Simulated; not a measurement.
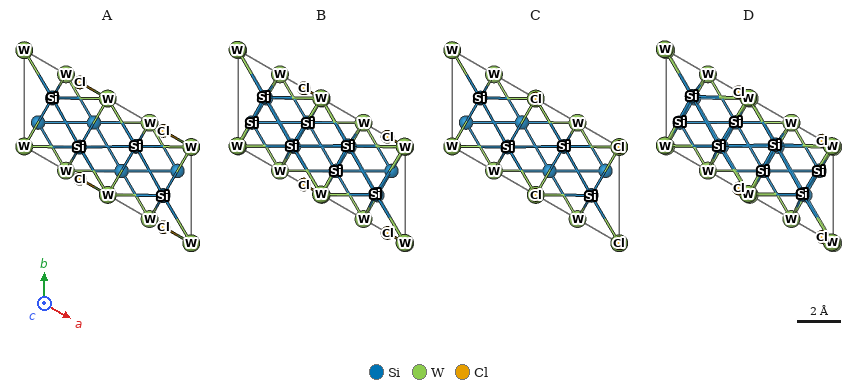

4 geometries from one constrained relaxation of a slab of composition Si8W4Cl (cut from the I4/mmm phase), in shuffled order. Style: ball-and-stick. Shown: the 2 × 1 repeat of the cell, outlined in the plane, without the vacuum, along the c axis.

Case: Cl put at a hollow Si-W-Si site. The slab is the (1 1 0) face of Si2W with Cl on it. 6 atoms are held fixed.

Computed with DFT PBEsol, scalar-relativistic, plane waves, PAW. (plane-wave cutoff 420 eV; k-point mesh 7 × 7 × 1; occupations gaussian; smearing width 0.1 eV; no spin polarisation; dipole correction; atoms relaxed in a fixed cell; force threshold 0.03 eV/Å; at most 70 steps)

Put them in the order of the run, from the start to the converged end.

A, B, D, C. They are steps 0, 3, 5, 10, at +0.552 eV per cell of the calculation, +0.207 eV per cell of the calculation, +89.9 meV per cell of the calculation relative to the last. Over 9 accepted moves (10 points after the start) the energy falls by 0.552 eV per cell of the calculation. Largest force component left free by the constraints: 0.89 eV/Å at the start, 0.014 eV/Å at the end. 1 step only repeated the SCF at the same geometry. The largest move is that of the Cl atom, 1.54 Å at 78° to the normal (+c side). Largest moves by element: Cl 1.54 Å, W 0.14 Å, Si 0.06 Å. The lattice vectors keep their values. Among the contacts that change: Cl–Si 2.482 → 3.522 Å, Cl–W 2.641 → 2.344 Å, Si–W 2.487 → 2.605 Å, W–W 3.137 → 3.217 Å. The run took 4 min on 1 thread of Intel(R) Xeon(R) 6975P-C (Granite Rapids), on a shared host, peak memory 0.89 GiB.

Limits of the set-up: the cell has an odd number of electrons but was run without spin polarisation; the periodic images lie only 4.5 Å apart, so the values are limited by the cell's size.
